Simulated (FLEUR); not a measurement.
## Energy of Cu3Pd along an even scaling of the cell

System: Cu3Pd (Pm-3m, 4 atoms in the cell).
Method: Kohn-Sham DFT of a periodic cell, LDA, all-electron, no spin polarisation (FLEUR MaX-R8.1 (later development tree)).

The 5 runs differ only in the geometry, by an even scaling of the cell at fixed fractional positions. The structure derives from an entry of the Crystallography Open Database.

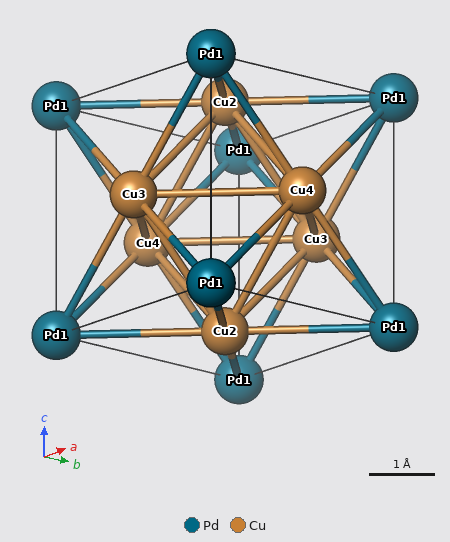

Figure 1. The structure of run 3 (ball-and-stick view of the cell of the calculation, seen at an oblique angle; atoms are numbered from 1 in the order of the input). An atom can appear more than once, as a periodic image.

### Input of run 3
```
<?xml version="1.0" encoding="UTF-8" standalone="no"?>
<fleurInput fleurInputVersion="0.39">
   <comment>
      Cu3Pd                                                                                               
   </comment>
   <calculationSetup>
      <cutoffs Kmax="4.83" Gmax="15.0" GmaxXC="15.0" numbands="0"/>
      <scfLoop itmax="60" minDistance="0.00001" maxIterBroyd="15" imix="Anderson" alpha="0.05" precondParam="0.0" spinf="2.0" sdNocoIR="T"/>
      <coreElectrons ctail="T" frcor="F" kcrel="0" coretail_lmax="0"/>
      <xcFunctional name="vwn" relativisticCorrections="F"/>
      <magnetism jspins="1"/>
      <soc l_soc="F" theta="0.0" phi="0.0" spav="F"/>
      <expertModes spex="0" secvar="F"/>
      <geometryOptimization l_f="F" forcealpha="1.0" forcemix="BFGS" epsdisp="0.00001" epsforce="0.00001"/>
      <ldaU l_linMix="F" mixParam="0.05" spinf="1.0"/>
   </calculationSetup>
   <cell>
      <bzIntegration valenceElectrons="75.0" mode="hist" fermiSmearingEnergy="0.00183747">
         <kPointListSelection listName="default-1"/>
         <!-- k-points included here -->
         <xi:include xmlns:xi="http://www.w3.org/2001/XInclude" href="kpts.xml"> </xi:include>
      </bzIntegration>
      <!-- symmetry operations included here -->
      <xi:include xmlns:xi="http://www.w3.org/2001/XInclude" href="sym.xml"> </xi:include>
      <bulkLattice scale="1.0000000000">
         <bravaisMatrix>
            <row-1>    6.9730893997739996     0.0000000000000000     0.0000000000000000</row-1>
            <row-2>    0.0000000000000000     6.9730893997739996     0.0000000000000000</row-2>
            <row-3>    0.0000000000000000     0.0000000000000000     6.9730893997739996</row-3>
         </bravaisMatrix>
      </bulkLattice>
   </cell>
   <atomSpecies>
      <species name="Palladium (Pd)" element="Pd" atomicNumber="46">
         <mtSphere radius="2.39" gridPoints="817" logIncrement="0.016"/>
         <atomicCutoffs lmax="10" lnonsphr="10"/>
         <electronConfig flipSpins="F">
            <coreConfig>(1s1/2) (2s1/2) (2p1/2) (2p3/2) (3s1/2) (3p1/2) (3p3/2) (3d3/2) (3d5/2)</coreConfig>
            <valenceConfig>(4s1/2) (4p1/2) (4p3/2) (5s1/2) (4d3/2) (4d5/2)</valenceConfig>
            <stateOccupation state="(5s1/2)" spinUp="0.500000" spinDown="0.500000"/>
            <stateOccupation state="(4d3/2)" spinUp="1.800000" spinDown="1.800000"/>
            <stateOccupation state="(4d5/2)" spinUp="2.700000" spinDown="2.700000"/>
         </electronConfig>
         <energyParameters s="5" p="5" d="4" f="4"/>
         <lo type="SCLO" l="0" n="4" eDeriv="0"/>
         <lo type="SCLO" l="1" n="4" eDeriv="0"/>
         <lo type="SCLO" l="1" n="4" eDeriv="1"/>
         <lo type="SCLO" l="2" n="4" eDeriv="2"/>
         <lo type="SCLO" l="3" n="4" eDeriv="2"/>
      </species>
      <species name="Copper (Cu)" element="Cu" atomicNumber="29">
         <mtSphere radius="2.03" gridPoints="695" logIncrement="0.018"/>
         <atomicCutoffs lmax="8" lnonsphr="8"/>
         <electronConfig flipSpins="F">
            <coreConfig>(1s1/2) (2s1/2) (2p1/2) (2p3/2)</coreConfig>
            <valenceConfig>(3s1/2) (3p1/2) (3p3/2) (4s1/2) (3d3/2) (3d5/2)</valenceConfig>
            <stateOccupation state="(4s1/2)" spinUp="0.500000" spinDown="0.500000"/>
         </electronConfig>
         <energyParameters s="4" p="4" d="3" f="4"/>
         <lo type="SCLO" l="0" n="3" eDeriv="0"/>
         <lo type="SCLO" l="1" n="3" eDeriv="0"/>
         <lo type="SCLO" l="1" n="3" eDeriv="1"/>
         <lo type="SCLO" l="2" n="3" eDeriv="2"/>
         <lo type="SCLO" l="3" n="4" eDeriv="2"/>
      </species>
   </atomSpecies>
   <atomGroups>
      <atomGroup species="Palladium (Pd)">
         <relPos label="                   1">.0000000000 .0000000000 .0000000000</relPos>
         <force calculate="T" relaxXYZ="TTT"/>
      </atomGroup>
      <atomGroup species="Copper (Cu)">
         <relPos label="                   2">1.000/2.000 1.000/2.000 .0000000000</relPos>
         <relPos label="                   3">1.000/2.000 .0000000000 1.000/2.000</relPos>
         <relPos label="                   4">.0000000000 1.000/2.000 1.000/2.000</relPos>
         <force calculate="T" relaxXYZ="TTT"/>
      </atomGroup>
   </atomGroups>
   <output dos="F" band="F" slice="F">
      <checks vchk="F" cdinf="F"/>
      <bandDOS minEnergy="-.5*Htr" maxEnergy="0.5*Htr" sigma="0.015" storeEVData="T"/>
      <vacuumDOS vacdos="F" integ="F" star="F" nstars="0" locx1="0.0" locy1="0.0" locx2="0.0" locy2="0.0" nstm="0" tworkf="0.0"/>
      <unfoldingBand unfoldBand="F" supercellX="1" supercellY="1" supercellZ="1"/>
      <plotting iplot="0" polar="F">
         <plot TwoD="T" vec1="  1.0  0.0  0.0" vec2="  0.0  1.0  0.0" vec3="  0.0  0.0  1.0" zero="  0.0  0.0  0.0" file="plot"/>
      </plotting>
      <chargeDensitySlicing numkpt="0" minEigenval="0.0" maxEigenval="0.0" nnne="0" pallst="F"/>
      <specialOutput eonly="F"/>
      <moessbauerParams electricFieldGradient="T" isomerShift="T" coreHyperfine="T" valenceHyperfine="T"/>
      <magneticCircularDichroism mcd="F" energyLo="-10.0" energyUp="0.0"/>
   </output>
  <!-- We include the file relax.xml here to enable relaxations (see documentation) -->
  <xi:include xmlns:xi="http://www.w3.org/2001/XInclude" href="relax.xml"> <xi:fallback/> </xi:include>
</fleurInput>
```

Command:
```bash
inpgen -f crystal.txt -profile fastHighL; fleur_MPI
```

Run 4 has the same physical settings and fractional positions; its lattice vectors (Å) are:
```
   3.738558    0.000000    0.000000
   0.000000    3.738558    0.000000
   0.000000    0.000000    3.738558
```

### Results, with one run withheld

| run | volume per atom (Å³) | free energy per atom, from the lowest run given (meV) |
| --- | --- | --- |
| 1 | 11.807 | 0.00 |
| 2 | 12.058 | 3.76 |
| 3 | 12.561 | 27.98 |
| 4 | 13.063 | ? |
| 5 | 13.315 | 96.25 |

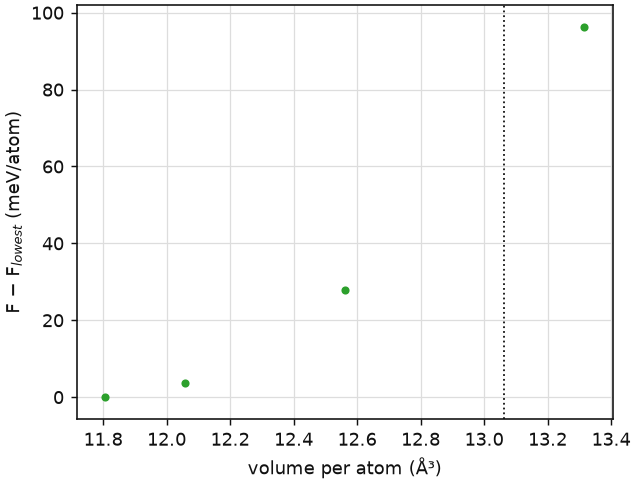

Figure 2. Free energy per atom of the runs given; the dotted line marks run 4.

Estimate the energy of run 4 from the others.

A quadratic polynomial in V^(−2/3) (the Birch–Murnaghan form), fitted to the 4 runs given, misses them by at most 0.15 meV per atom. With x = V^(−2/3) − 0.18653 Å⁻², it reads F = 18.804 − 5586 x + 4.1115e+05 x² (meV per atom). At run 4 it gives 69.67 meV per atom, and the run itself gives 69.94. The fit has no minimum inside this range.

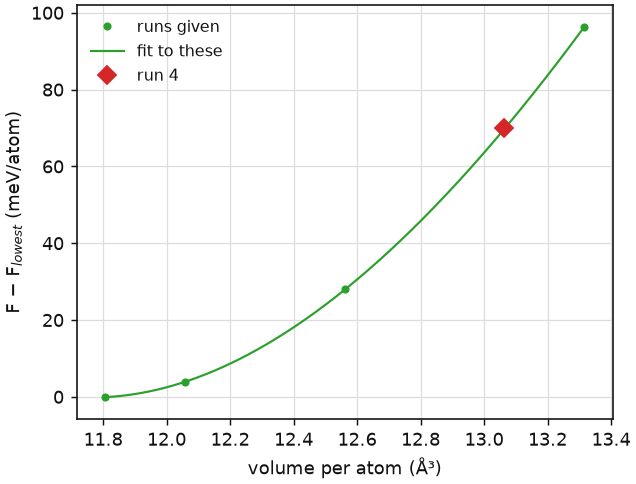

Figure 3. The fit and the withheld run.

### Output (run 4)
```
Welcome to FLEUR        (www.flapw.de)
      MaX-Release 8.1          (www.max-centre.eu)

 ========== k-point set info ==========
 Selected k-point list: default-1
 k-point list type: mesh
 7 x 7 x 7
 Number of k points: 20

 ------------Calculation Setup---------------------------
 Number of MPI-tasks      :            1
 Number of PE/node        :            1
 Number of OMP-threads    :            1
 Most efficient MPI parallelization for:
           1           2           4           5          10          20
 Additional eigenvalue parallelization possible
 Number of basis functions:          831
 Approximate size of matrices (H+S) per k-point:         0.010 GB
 --------------------------------------------------------

 Iteration:     1   Distance:      36.34018345 me/bohr^3

 Iteration:     2   Distance:      23.60299669 me/bohr^3

 Iteration:     3   Distance:       8.89212119 me/bohr^3

 Iteration:     4   Distance:       6.93058317 me/bohr^3

 Iteration:     5   Distance:       5.84655431 me/bohr^3

 Iteration:     6   Distance:       1.52218737 me/bohr^3

 Iteration:     7   Distance:       2.99779517 me/bohr^3

 Iteration:     8   Distance:       0.63896463 me/bohr^3

 Iteration:     9   Distance:       0.58984038 me/bohr^3

 Iteration:    10   Distance:       0.12995670 me/bohr^3

 Iteration:    11   Distance:       0.11515149 me/bohr^3

 Iteration:    12   Distance:       0.01097602 me/bohr^3

 Iteration:    13   Distance:       0.00219093 me/bohr^3

 Iteration:    14   Distance:       0.00041189 me/bohr^3

 Iteration:    15   Distance:       0.00068742 me/bohr^3

 Iteration:    16   Distance:       0.00051005 me/bohr^3

 Iteration:    17   Distance:       0.00018728 me/bohr^3

 Iteration:    18   Distance:       0.00012175 me/bohr^3

 Iteration:    19   Distance:       0.00001638 me/bohr^3

 Iteration:    20   Distance:       0.00000186 me/bohr^3

 ********************************************************************
 Run finished successfully
 Stop message:
   all done
 ********************************************************************
```

Run times: 5 timed runs behind this (LDA equation of state; inputs of 4 atoms) took 93 s to 1.8 min of wall time each (median 95 s), on one thread of Intel Xeon Platinum 8375C (Ice Lake). The hosts were shared with other jobs.
